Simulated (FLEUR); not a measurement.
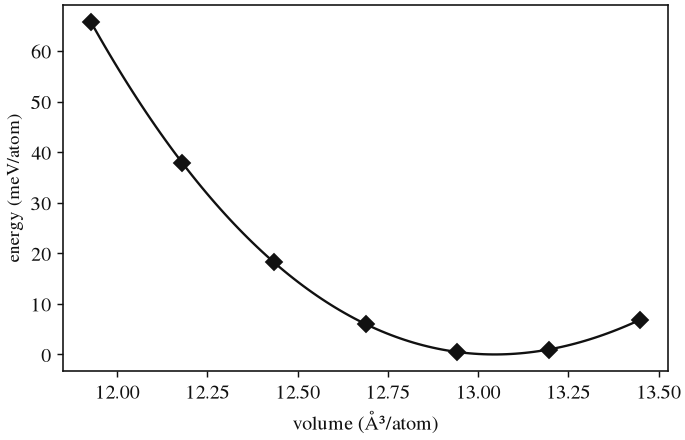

The figure shows the energy against volume for KTaO₃, space group Pm-3m (No. 221).

Cell as given: a = 3.988 Å, b = 3.988 Å, c = 3.988 Å, α = 90.00°, β = 90.00°, γ = 90.00°; 5 atoms.

Computed with FLEUR MaX-R8.1 (later development tree): all-electron LAPW DFT, no spin polarisation; energies at scaled volumes of the given cell, shape and fractions fixed, counted from the fit's minimum, third-order Birch-Murnaghan fit. Level: PBE.

```csv
setting,value
k mesh,7×7×7
occupations,Fermi–Dirac
smearing width,0.05 eV
potentials,all electron
program settings,"basis FLAPW, kmax 5.58 1/bohr"
```

Give the fitted equation-of-state parameters.

Answer. A third-order Birch–Murnaghan fit gives V0 = 13.05 Å³/atom, B0 = 186 GPa and B′ = 4.4.
